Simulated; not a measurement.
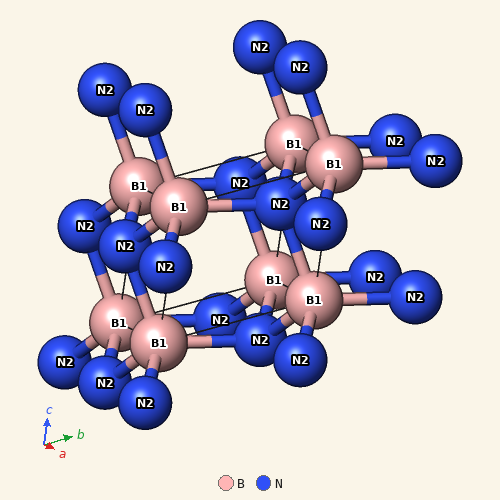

The system is BN (F-43m, No. 216; 2 atoms in the cell); the picture shows the reference structure. 
- The energy is mapped over volume and the cell's shape.
- The first coordinate is: volume per atom; the second: length along [111] over the lengths across it, relative to the cubic cell.
- Nothing is relaxed (fractional coordinates fixed).
- The grid has 7 × 7 points.
- Points are written as (first, second).
- Energies are in meV/atom, from the lowest grid point.
- All numbers below come from DFT LDA, scalar-relativistic, plane waves, PAW. Settings: cutoff 520 eV, k-mesh 12×12×12, gaussian smearing 0.05 eV, no spin polarisation.

Its coordinates:

```yaml
crystal:
  lattice:
    - [0.00000, 1.79000, 1.79000]
    - [1.79000, 0.00000, 1.79000]
    - [1.79000, 1.79000, 0.00000]
  atoms:
    - { symbol: B, position: [0.00000, 0.00000, 0.00000] }
    - { symbol: N, position: [0.75000, 0.75000, 0.75000] }
```

Range: volume per atom from 5.047 to 6.424 Å³; length along [111] over the lengths across it, relative to the cubic cell from 0.886 to 1.128.

> What will the energy surface look like?

The lowest grid point is at (5.735 Å³, 1.000). No other kind of well shows on this grid. The highest grid point, (5.047 Å³, 0.886), lies 339 meV/atom above the lowest. Round the minimum the two coordinates are nearly uncoupled. The gap on the k-mesh is 4.4 eV at the lowest point and runs from 3.7 to 4.5 eV over the map.

```csv
"second ↓, first →",5.047,5.276,5.506,5.735,5.965,6.194,6.424
1.128,320,234,182,160,161,182,220
1.084,213,134,89,72,78,104,147
1.041,148,73,32,18,28,57,102
1.000,126,52,12,0,11,41,87
0.961,149,74,32,19,28,57,102
0.923,219,139,93,76,82,108,150
0.886,339,251,198,174,174,194,230
```

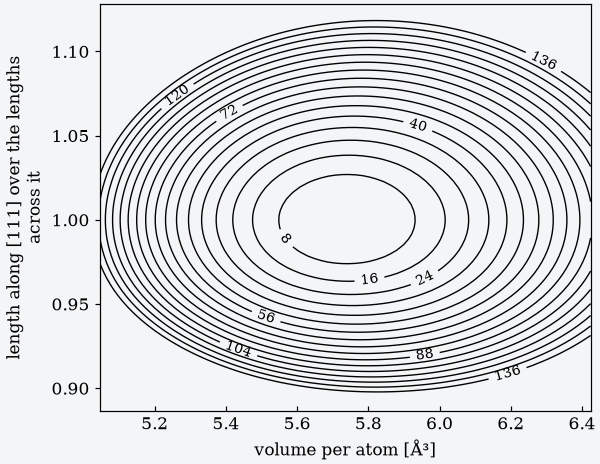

The picture shows contour lines labelled in meV/atom (none above 136). Between grid points the surface is interpolated.

Each point was launched as `dft run input.yaml --threads 1 --pin off --max-ram 2048MiB --backend cpu --events-out ev --progress --plain --runs-dir out`. Time for the 49 points that were run: 3.9 min on 1 thread of Arm Neoverse N1, on a shared host.

PAW datasets: the set soft_1.
